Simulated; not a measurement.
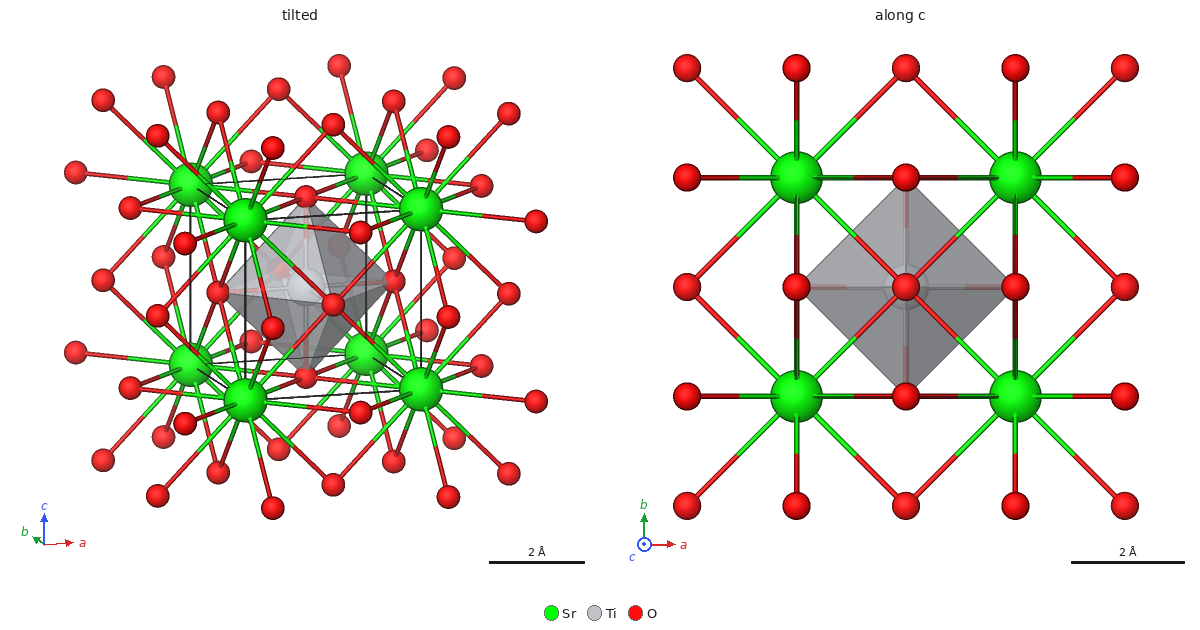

Polyhedral representation of a periodic structure, projected slightly off an axis and along the c axis. The parallelepiped is the conventional unit cell. A few atoms beyond the faces are included.

SrTiO3, cubic perovskite, space group Pm-3m (No. 221), a = 3.907 Å, b = 3.907 Å, c = 3.907 Å, α = 90.00°, β = 90.00°, γ = 90.00°. Origin of the cell: a structure listed in the Materials Project. Earlier steps of the study, as a rule a relaxation of our own, may have changed the cell and positions, so they can lie some per cent off the listed ones. The program was used for an electronic-structure calculation on it.

This one geometry was computed with an electronic-structure code (DFT, plane waves, PAW) at five levels of theory: PBE, PBE0, PBE with spin-orbit coupling, HSE06 and r2SCAN. It was relaxed beforehand with r2SCAN.

Which level gives the highest pressure at this volume, and what does that say about its equilibrium volume?

Answer. Highest: PBE (4.1 GPa) and PBE with spin-orbit coupling (4.1 GPa), which points to the largest equilibrium volume. Lowest, with the smallest volume: PBE0 (-1.9 GPa) and HSE06 (-1.7 GPa). Levels within 0.5 GPa of each other can't be told apart.

How does the band gap change with the level of theory?

Answer. PBE with spin-orbit coupling: a gap of 1.87 eV, indirect; PBE: a gap of 1.88 eV, indirect; r2SCAN: a gap of 2.26 eV, indirect; HSE06: a gap of 3.32 eV, indirect; PBE0: a gap of 4.07 eV, indirect.

Collect the results in a table.

Answer.
| level | cutoff (eV) | k-mesh of the run's cell | gap (eV) | pressure (GPa) |
| --- | --- | --- | --- | --- |
| PBE | 420 | 6×6×6 | 1.88 | 4.1 |
| PBE0 | 420 | 4×4×4 | 4.07 | -1.9 |
| PBE with spin-orbit coupling | 420 | 6×6×6 | 1.87 | 4.1 |
| HSE06 | 420 | 4×4×4 | 3.32 | -1.7 |
| r2SCAN | 500 | 6×6×6 | 2.26 | 0.0 |

Gaps are taken on the k-mesh, the band path or extra points of each run.

Cost: 5 timed runs behind this (inputs of 5 atoms) took 3.1 to 41 s of wall time each (median 8.4 s), on 4 threads of AMD EPYC (Zen 3). Of these: PBE band structure, 3.1 s; r2SCAN single point, 3.8 s; PBE0 single point, 40 s; HSE06 single point, 41 s. Launch command: `dft run input.yaml --threads 4 --pin off --max-ram 6451MiB --backend cpu --events-out ev --progress --plain --runs-dir out`. The times give a sense of scale, and aren't a controlled comparison. The hosts were shared with other jobs. The program was a development build.
